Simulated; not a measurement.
# Geometry relaxation, with input and output: Ga7SiAs8 (part 2 of 2)

Continued. System: Ga7SiAs8 (defect cell, 16 atoms in the cell). Method: DFT PBE, scalar-relativistic, plane waves, PAW, spin-polarised; cutoff 420 eV, 3×3×3 k-mesh, Gaussian smearing of 0.02 eV, collinear spins. The structure derives from an entry of the Crystallography Open Database.

Geometry of the input (Å; fractional positions):
```
0.0000  5.7454  -5.7454
5.7454  5.7454  0.0000
5.7454  0.0000  -5.7454
Si 0.5000  0.5000  -0.0000
Ga 0.5000  0.0000  -0.0000
Ga 1.0000  0.5000  0.0000
Ga 1.0000  0.0000  -0.0000
Ga 0.5000  0.5000  0.5000
Ga 0.5000  0.0000  0.5000
Ga 1.0000  0.5000  0.5000
Ga 1.0000  0.0000  0.5000
As 0.3750  0.3750  0.3750
As 0.3750  0.8750  0.3750
As 0.8750  0.3750  0.3750
As 0.8750  0.8750  0.3750
As 0.3750  0.3750  0.8750
As 0.3750  0.8750  0.8750
As 0.8750  0.3750  0.8750
As 0.8750  0.8750  0.8750
```

### Output, continued
```
--- Per-component energies (eV) ---
  E_band       = -2568.147274
  E_kinetic    = 1669.702317
  E_local      = -30421.193593  (includes V_loc(G=0)·N_el)
  E_nonlocal   = -2367.517963
  E_hartree    = 15328.343532
  E_xc         = -1169.775944
  E_vxc        = -1082.765920  (∫ρ·V_xc dr)
  E_paw        = -29114.884456  (= ΣΔE_a)
  E_vpaw       = -1023.062314  (= ΣTr[D̂ρ^β])
  E_aug_tail   = -0.000704  (compensation charges beyond the density's cutoff)
  E_ewald      = -19895.066130
  E_smearing   = -0.000965  (= −TS)
  E_closure    = 0.000000  (closes the sum)
  Σ components = -65970.393905   (vs F -65970.393905, Δ=0.00e0)
--- Forces (eV/Å), atoms counted from 1 ---
  atom   1  Si     0.00000000     0.00000000     0.00000000
  atom   2  Ga    -0.00000000    -0.00000000    -0.00422470
  atom   3  Ga     0.00422470    -0.00000000     0.00000000
  atom   4  Ga    -0.00000000    -0.00422470     0.00000000
  atom   5  Ga    -0.00000000     0.00422470     0.00000000
  atom   6  Ga    -0.00422470    -0.00000000    -0.00000000
  atom   7  Ga    -0.00000000     0.00000000     0.00422470
  atom   8  Ga    -0.00000000    -0.00000000     0.00000000
  atom   9  As     0.00574727    -0.00574727    -0.00574727
  atom  10  As     0.00565935    -0.00565935     0.00565935
  atom  11  As    -0.00565935    -0.00565935    -0.00565935
  atom  12  As     0.00565935     0.00565935    -0.00565935
  atom  13  As    -0.00574727    -0.00574727     0.00574727
  atom  14  As     0.00574727     0.00574727     0.00574727
  atom  15  As    -0.00574727     0.00574727    -0.00574727
  atom  16  As    -0.00565935     0.00565935     0.00565935
  max |Σ_I F_I| component: 4.30e-16 eV/Å
--- Band table (eV; the first three rows and the last of 8) ---
  k-point 0 ↑: bands = ["-27.7987", "-27.7973", "-27.7973", "-27.7973", "-27.7812", "-27.7812", "-27.7810", "-27.7810", "-27.7810", "-27.7800", "-27.7800", "-27.7800", "-27.7471", "-27.7471", "-27.7471", "-27.7470", "-27.7470", "-27.7469", "-27.7469", "-27.7469", "-27.5742", "-27.5742", "-27.5739", "-27.5739", "-27.5739", "-27.5732", "-27.5732", "-27.5732", "-27.5726", "-27.5715", "-27.5715", "-27.5715", "-27.5652", "-27.5652", "-27.5652", "-27.5651", "-27.5651", "-27.5646", "-27.5646", "-27.5646", "-7.2951", "-7.2951", "-7.2951", "-7.2762", "-7.2518", "-7.2518", "-7.2518", "-7.1997", "-7.1997", "-7.1997", "-7.1909", "-7.1909", "-7.1909", "-7.1865", "-7.1865", "-7.1741", "-7.1741", "-7.1741", "-7.1659", "-7.1659", "-7.1659", "-7.1636", "-7.1533", "-7.1533", "-7.1393", "-7.1393", "-7.1390", "-7.1390", "-7.1390", "-7.1347", "-7.1347", "-7.1347", "-7.1270", "-7.1259", "-7.1259", "-5.0639", "-3.5440", "-3.4121", "-3.4121", "-3.4121", "-2.7319", "-2.7319", "-2.7319", "-0.0333", "0.8854", "0.8854", "0.9857", "1.0198", "1.0198", "1.0198", "4.5560", "4.5560", "4.5560", "4.9467", "4.9467", "4.9467", "6.0244", "6.0244", "6.0244", "6.3756", "6.3756", "6.3784", "6.3784", "6.3784", "7.2736", "7.3300", "7.3300", "7.3300", "8.0316", "8.1424", "8.1424", "8.1424", "8.8628", "8.8628", "8.8628", "8.9491", "8.9491", "9.0533", "10.8321", "10.8321", "10.8321", "11.7605", "11.7605", "11.7605", "11.8131", "11.8131", "12.1002", "12.1002", "12.1002", "14.7452"]
  k-point 1 ↑: bands = ["-27.7985", "-27.7975", "-27.7973", "-27.7973", "-27.7812", "-27.7812", "-27.7810", "-27.7808", "-27.7808", "-27.7802", "-27.7802", "-27.7800", "-27.7471", "-27.7471", "-27.7471", "-27.7470", "-27.7470", "-27.7469", "-27.7469", "-27.7469", "-27.5741", "-27.5741", "-27.5739", "-27.5738", "-27.5738", "-27.5734", "-27.5734", "-27.5732", "-27.5724", "-27.5717", "-27.5715", "-27.5715", "-27.5652", "-27.5652", "-27.5652", "-27.5650", "-27.5650", "-27.5647", "-27.5647", "-27.5646", "-7.2889", "-7.2889", "-7.2884", "-7.2746", "-7.2530", "-7.2530", "-7.2457", "-7.2122", "-7.1967", "-7.1967", "-7.1901", "-7.1901", "-7.1844", "-7.1842", "-7.1842", "-7.1784", "-7.1751", "-7.1751", "-7.1729", "-7.1729", "-7.1711", "-7.1576", "-7.1492", "-7.1492", "-7.1450", "-7.1404", "-7.1404", "-7.1398", "-7.1398", "-7.1385", "-7.1385", "-7.1335", "-7.1297", "-7.1280", "-7.1280", "-4.7793", "-4.0018", "-3.3763", "-3.3038", "-3.3038", "-2.9723", "-2.9342", "-2.9342", "0.3160", "1.2067", "1.2067", "1.2503", "1.2786", "1.2786", "2.1156", "3.9560", "4.2427", "4.2427", "4.5885", "4.8153", "4.8153", "4.8400", "5.0235", "5.0235", "5.2272", "5.7333", "5.7333", "5.9191", "6.4658", "6.4658", "6.9966", "6.9966", "8.1303", "8.7434", "9.0701", "9.0701", "9.2129", "9.4952", "9.5902", "9.5902", "10.4336", "10.5297", "10.5297", "11.3474", "11.3517", "11.3517", "11.7877", "11.7877", "11.9451", "11.9919", "11.9919", "12.8136", "12.8136", "13.1696", "13.7460"]
  k-point 2 ↑: bands = ["-27.7985", "-27.7976", "-27.7973", "-27.7973", "-27.7812", "-27.7811", "-27.7809", "-27.7809", "-27.7809", "-27.7803", "-27.7802", "-27.7802", "-27.7471", "-27.7471", "-27.7471", "-27.7471", "-27.7470", "-27.7469", "-27.7469", "-27.7469", "-27.5741", "-27.5739", "-27.5739", "-27.5737", "-27.5737", "-27.5734", "-27.5733", "-27.5733", "-27.5723", "-27.5717", "-27.5715", "-27.5715", "-27.5652", "-27.5651", "-27.5651", "-27.5651", "-27.5650", "-27.5647", "-27.5647", "-27.5647", "-7.2887", "-7.2887", "-7.2801", "-7.2739", "-7.2540", "-7.2495", "-7.2495", "-7.2179", "-7.1930", "-7.1930", "-7.1881", "-7.1881", "-7.1873", "-7.1853", "-7.1849", "-7.1781", "-7.1781", "-7.1763", "-7.1763", "-7.1751", "-7.1677", "-7.1562", "-7.1502", "-7.1465", "-7.1435", "-7.1425", "-7.1425", "-7.1404", "-7.1384", "-7.1373", "-7.1370", "-7.1370", "-7.1314", "-7.1294", "-7.1290", "-4.6834", "-3.7550", "-3.4973", "-3.4849", "-3.4849", "-3.4245", "-2.7007", "-2.7007", "0.3156", "1.0187", "1.3766", "1.5801", "1.6245", "1.6245", "2.1278", "3.9295", "4.1740", "4.1740", "4.2749", "4.5027", "4.6815", "4.6815", "4.7194", "4.7784", "5.2240", "5.2240", "6.0369", "6.0369", "6.2740", "6.3683", "6.4618", "6.4618", "8.7086", "9.2330", "9.4194", "9.7291", "9.7291", "9.8416", "9.9814", "10.2804", "10.4725", "10.4725", "10.6214", "10.6828", "11.7577", "11.7577", "11.8436", "12.0142", "12.2960", "12.2960", "12.5284", "12.6552", "12.6552", "12.7274", "13.8027"]
  k-point 3 ↓: bands = ["-27.7984", "-27.7976", "-27.7973", "-27.7973", "-27.7811", "-27.7811", "-27.7810", "-27.7808", "-27.7807", "-27.7804", "-27.7803", "-27.7801", "-27.7471", "-27.7471", "-27.7471", "-27.7470", "-27.7470", "-27.7470", "-27.7469", "-27.7469", "-27.5740", "-27.5739", "-27.5739", "-27.5737", "-27.5736", "-27.5735", "-27.5734", "-27.5733", "-27.5722", "-27.5718", "-27.5715", "-27.5715", "-27.5652", "-27.5652", "-27.5651", "-27.5650", "-27.5649", "-27.5649", "-27.5648", "-27.5647", "-7.2875", "-7.2852", "-7.2768", "-7.2714", "-7.2584", "-7.2521", "-7.2432", "-7.2227", "-7.1924", "-7.1914", "-7.1886", "-7.1879", "-7.1849", "-7.1847", "-7.1829", "-7.1801", "-7.1783", "-7.1774", "-7.1760", "-7.1760", "-7.1734", "-7.1519", "-7.1476", "-7.1461", "-7.1456", "-7.1448", "-7.1424", "-7.1420", "-7.1401", "-7.1388", "-7.1382", "-7.1343", "-7.1334", "-7.1300", "-7.1297", "-4.3868", "-4.0577", "-3.9645", "-3.3793", "-3.3644", "-2.9857", "-2.8908", "-2.8616", "0.4492", "1.1628", "1.1669", "1.6078", "1.7759", "2.6376", "2.6604", "3.2285", "3.5768", "3.8918", "3.9205", "4.2401", "4.3341", "4.6806", "5.0026", "5.2744", "5.4323", "5.4801", "5.5325", "5.6395", "5.6629", "5.8338", "5.9779", "6.8516", "9.0912", "9.7064", "9.7866", "9.8404", "10.3438", "10.4212", "10.5357", "10.6710", "10.7565", "11.0156", "11.1055", "11.1451", "11.5684", "11.6299", "11.7935", "11.8266", "12.2136", "12.4715", "12.6102", "12.9035", "12.9716", "12.9807", "13.0511"]
--- Relaxed structure (3 steps of the walk, 3 accepted, 0 SCFs on fresh bases) ---
  F+E_penalty+E_count = -65970.39390543 eV   max|allowed force component| = 5.747e-3 eV/Å
  atoms:
    - { symbol: Si, position: [0.5, 0.5, 0.0] }
    - { symbol: Ga, position: [0.5022137280047536, -0.0022137280047536123, 0.0022137280047536123] }
    - { symbol: Ga, position: [0.9977862719952463, 0.5022137280047536, 0.0022137280047537233] }
    - { symbol: Ga, position: [0.9977862719952465, -0.0022137280047535013, 0.0022137280047535013] }
    - { symbol: Ga, position: [0.5022137280047535, 0.5022137280047536, 0.4977862719952465] }
    - { symbol: Ga, position: [0.5022137280047536, -0.0022137280047536123, 0.4977862719952464] }
    - { symbol: Ga, position: [0.9977862719952462, 0.5022137280047537, 0.4977862719952464] }
    - { symbol: Ga, position: [0.9999999999999999, 1.1102230246251565e-16, 0.4999999999999999] }
    - { symbol: As, position: [0.37689100236768913, 0.3768910023676892, 0.3693269928969325] }
    - { symbol: As, position: [0.37440066938000965, 0.8751997768733302, 0.3751997768733301] }
    - { symbol: As, position: [0.87519977687333, 0.3744006693800096, 0.3751997768733301] }
    - { symbol: As, position: [0.8751997768733301, 0.8751997768733301, 0.37519977687333006] }
    - { symbol: As, position: [0.37689100236768913, 0.37689100236768913, 0.8768910023676891] }
    - { symbol: As, position: [0.376891002367689, 0.8693269928969324, 0.8768910023676892] }
    - { symbol: As, position: [0.8693269928969325, 0.37689100236768913, 0.8768910023676892] }
    - { symbol: As, position: [0.8751997768733301, 0.8751997768733302, 0.8744006693800096] }
--- Löwdin populations: 16 sites ---
  site symbol       q [e]    m [muB]
     0     Si      3.7488     0.0000
     1     Ga     12.9674     0.0000
     2     Ga     12.9674     0.0000
     3     Ga     12.9674     0.0000
     4     Ga     12.9674     0.0000
     5     Ga     12.9674     0.0000
     6     Ga     12.9674     0.0000
     7     Ga     12.9453     0.0000
     8     As     15.0173     0.0000
     9     As     15.0150    -0.0000
    10     As     15.0150    -0.0000
    11     As     15.0150    -0.0000
    12     As     15.0173     0.0000
    13     As     15.0173     0.0000
    14     As     15.0173     0.0000
    15     As     15.0150    -0.0000
  spilling = 0.001731 (of n_electrons = 215.000000)
```

### Trajectory as extended XYZ (Å, eV, eV/Å), 3 frames, from step=1 to step=3
```
16
Lattice="0.0000 5.7454 -5.7454 5.7454 5.7454 0.0000 5.7454 0.0000 -5.7454" Properties=species:S:1:pos:R:3:forces:R:3 step=1 energy=-65970.34676
Si    2.8727    5.7454   -2.8727    0.0000   0.0000   0.0000
Ga    0.0000    2.8727   -2.8727    0.0000   0.0000  -0.2752
Ga    2.8727    8.6181   -5.7454    0.2752   0.0000   0.0000
Ga    0.0000    5.7454   -5.7454    0.0000  -0.2752   0.0000
Ga    5.7454    5.7454   -5.7454    0.0000   0.2752   0.0000
Ga    2.8727    2.8727   -5.7454   -0.2752   0.0000   0.0000
Ga    5.7454    8.6181   -8.6181    0.0000   0.0000   0.2752
Ga    2.8727    5.7454   -8.6181    0.0000   0.0000   0.0000
As    4.3090    4.3090   -4.3090   -0.2013   0.2013   0.2013
As    7.1817    7.1817   -4.3090    0.0181  -0.0181   0.0181
As    4.3090    7.1817   -7.1817   -0.0181  -0.0181  -0.0181
As    7.1817   10.0544   -7.1817    0.0181   0.0181  -0.0181
As    7.1817    4.3090   -7.1817    0.2013   0.2013  -0.2013
As   10.0544    7.1817   -7.1817   -0.2013  -0.2013  -0.2013
As    7.1817    7.1817  -10.0544    0.2013  -0.2013   0.2013
As   10.0544   10.0544  -10.0544   -0.0181   0.0181   0.0181
16
Lattice="0.0000 5.7454 -5.7454 5.7454 5.7454 0.0000 5.7454 0.0000 -5.7454" Properties=species:S:1:pos:R:3:forces:R:3 step=2 energy=-65970.39256
Si    2.8727    5.7454   -2.8727    0.0000   0.0000   0.0000
Ga    0.0000    2.8727   -2.8971    0.0000   0.0000  -0.0205
Ga    2.8971    8.6181   -5.7454    0.0205   0.0000   0.0000
Ga    0.0000    5.7210   -5.7454    0.0000  -0.0205   0.0000
Ga    5.7454    5.7698   -5.7454    0.0000   0.0205   0.0000
Ga    2.8483    2.8727   -5.7454   -0.0205   0.0000   0.0000
Ga    5.7454    8.6181   -8.5937    0.0000   0.0000   0.0205
Ga    2.8727    5.7454   -8.6181    0.0000   0.0000   0.0000
As    4.2921    4.3260   -4.2921   -0.0390   0.0390   0.0390
As    7.1867    7.1768   -4.3041   -0.0260   0.0260  -0.0260
As    4.3041    7.1768   -7.1867    0.0260   0.0260   0.0260
As    7.1867   10.0594   -7.1867   -0.0260  -0.0260   0.0260
As    7.1987    4.3260   -7.1987    0.0390   0.0390  -0.0390
As   10.0374    7.1647   -7.1987   -0.0390  -0.0390  -0.0390
As    7.1987    7.1647  -10.0374    0.0390  -0.0390   0.0390
As   10.0495   10.0594  -10.0495    0.0260  -0.0260  -0.0260
16
Lattice="0.0000 5.7454 -5.7454 5.7454 5.7454 0.0000 5.7454 0.0000 -5.7454" Properties=species:S:1:pos:R:3:forces:R:3 step=3 energy=-65970.39391
Si    2.8727    5.7454   -2.8727    0.0000   0.0000   0.0000
Ga    0.0000    2.8727   -2.8981    0.0000   0.0000  -0.0042
Ga    2.8981    8.6181   -5.7454    0.0042   0.0000   0.0000
Ga    0.0000    5.7199   -5.7454    0.0000  -0.0042   0.0000
Ga    5.7454    5.7708   -5.7454    0.0000   0.0042   0.0000
Ga    2.8473    2.8727   -5.7454   -0.0042   0.0000   0.0000
Ga    5.7454    8.6181   -8.5926    0.0000   0.0000   0.0042
Ga    2.8727    5.7454   -8.6181    0.0000   0.0000   0.0000
As    4.2873    4.3308   -4.2873    0.0057  -0.0057  -0.0057
As    7.1840    7.1794   -4.3067    0.0057  -0.0057   0.0057
As    4.3067    7.1794   -7.1840   -0.0057  -0.0057  -0.0057
As    7.1840   10.0567   -7.1840    0.0057   0.0057  -0.0057
As    7.2035    4.3308   -7.2035   -0.0057  -0.0057   0.0057
As   10.0327    7.1600   -7.2035    0.0057   0.0057   0.0057
As    7.2035    7.1600  -10.0327   -0.0057   0.0057  -0.0057
As   10.0521   10.0567  -10.0521   -0.0057   0.0057   0.0057
```

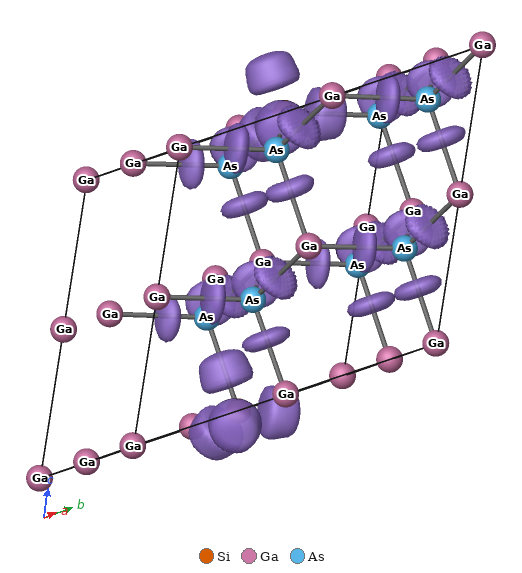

Fig. 1: Isosurface of the ELF at 0.7 (purple), seen at an oblique angle. Only the valence region is drawn (cores and ρ < 0.01 e/Å³ removed). Sticks mark near contacts. The outline is the calculation cell. Values along the shortest contacts: The fields are those of the smooth PAW valence density.

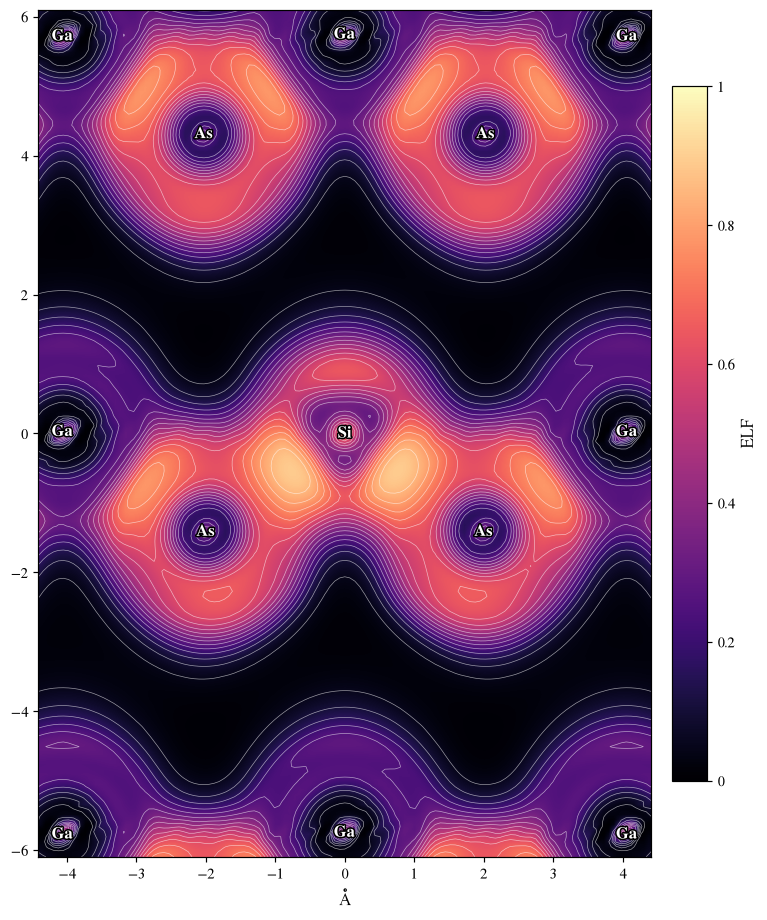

Fig. 2: Electron localisation function on the (11̄0) plane of the calculation cell. Si–As (2.45 Å): the ELF peaks at about 0.90 between the atoms, which marks a shared electron pair. Ga–As (2.47 Å): the ELF peaks at about 0.80 between the atoms, which marks a shared electron pair. Ga–As (2.52 Å): the ELF peaks at about 0.80 between the atoms (a covalent bond).

Time and hardware: the PBE relaxation behind this (16 atoms in its input) took 65 s of wall time on 2 threads of Intel Xeon 6975P-C (Granite Rapids), with a peak memory of 1.1 GiB. The command was `dft run input.yaml --threads 2 --pin off --max-ram 5120MiB --backend cpu --events-out ev --progress --plain --runs-dir out`. The host was shared with other jobs. The program was a development build.
